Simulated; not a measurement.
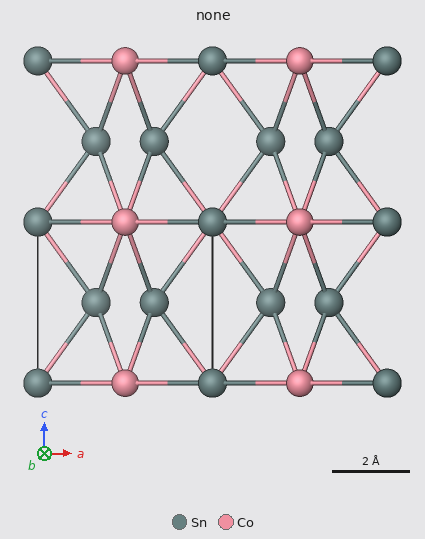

Solid CoSn (set up in P6/mmm), relaxed (cell and atoms) with several dispersion corrections. The picture shows the result with none. The picture is a ball-and-stick view of the cell of the calculation, repeated 2 × 1 × 2 with one cell outlined, seen along the b axis.

Computed with an electronic-structure code: PBE, built-in PAW. Settings: plane-wave cutoff 420 eV; k-point mesh 6 × 6 × 7; occupations fermi-dirac; smearing width 0.05 eV; collinear spin; cell and atoms relaxed; force threshold 0.01 eV/Å.

```csv
dispersion correction,volume (Å³/atom),a (Å),c (Å)
none,17.133,5.296,4.231
D3(BJ),16.597,5.240,4.187
D4,?,?,?
D3(BJ)-ATM,16.675,5.249,4.194
```

Fill in the missing row.

Answer. With D4 the volume falls between D3(BJ) (16.597) and D3(BJ)-ATM (16.675). The calculation gives 16.605 Å³/atom (a = 5.242 Å, c = 4.187 Å). In order of volume: D3(BJ) ≈ D4 < D3(BJ)-ATM < none; the spread is 3.2 %.

Whether another phase lies lower wasn't checked.

Limits of the set-up: only the magnetic order of this start and cell was tried (total moment 0.0 μB per cell).

Timing: 4 timed runs behind this (inputs of 6 atoms) took 42 to 61 s of wall time each, on 2 threads of Arm Neoverse V2. Of these: PBE+D4 cell relaxation, 42 s; PBE+D3(BJ) cell relaxation, 53 s; PBE cell relaxation, 61 s. Each time covers all that its run computed. The hosts were shared, and the program was a development build.
